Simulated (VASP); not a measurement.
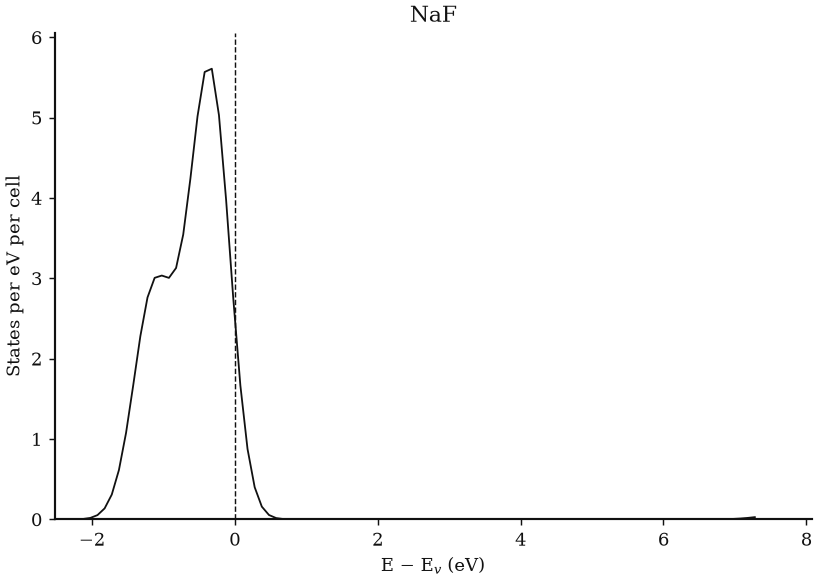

Density of states. Energies are counted from the top of the valence band. The DOS curve is built from the levels of the k mesh with Gaussians 0.55 eV wide, which also blur the band edges; ripples of that width can come from the mesh.

System: rocksalt NaF, space group Fm-3m, 2 atoms in the primitive cell.

Space group Fm-3m (No. 225). a = 4.640 Å, b = 4.640 Å, c = 4.640 Å, α = 90.00°, β = 90.00°, γ = 90.00°
```json
{"atom": "Na", "site": "4a", "symmetry": "m-3m", "x": "0.0000", "y": "0.0000", "z": "0.0000"}
{"atom": "F", "site": "4b", "symmetry": "m-3m", "x": "0.5000", "y": "0.0000", "z": "0.0000"}
```

Method: r2SCAN, VASP PAW PBE potentials, release 64 (Na_pv, F), no spin polarisation, no spin-orbit coupling, 10×10×10 k mesh, 520 eV cutoff, Gaussian smearing of 0.02 eV (VASP 6.6.1).

Metal or insulator, going by the density of states?

There is a gap; over the k points computed it is 7.15 eV (direct to within 0.02 eV).

Where is the tallest peak of the filled states in the window?

Within the window shown, the tallest peak of the filled states lies 0.3 eV under the valence-band top, at about 5.6 states per eV and cell.

The PAW data sets were made with another functional. LDA, GGA and most meta-GGA functionals understate gaps.

The r2SCAN band structure behind this (2 atoms in its input) needed 78 s of wall time on one MPI rank of Intel Xeon Platinum 8488C (Sapphire Rapids). Launch command: `mpirun -np 1 vasp_std > vasp.out`. The host was shared with other jobs, which can slow a run.
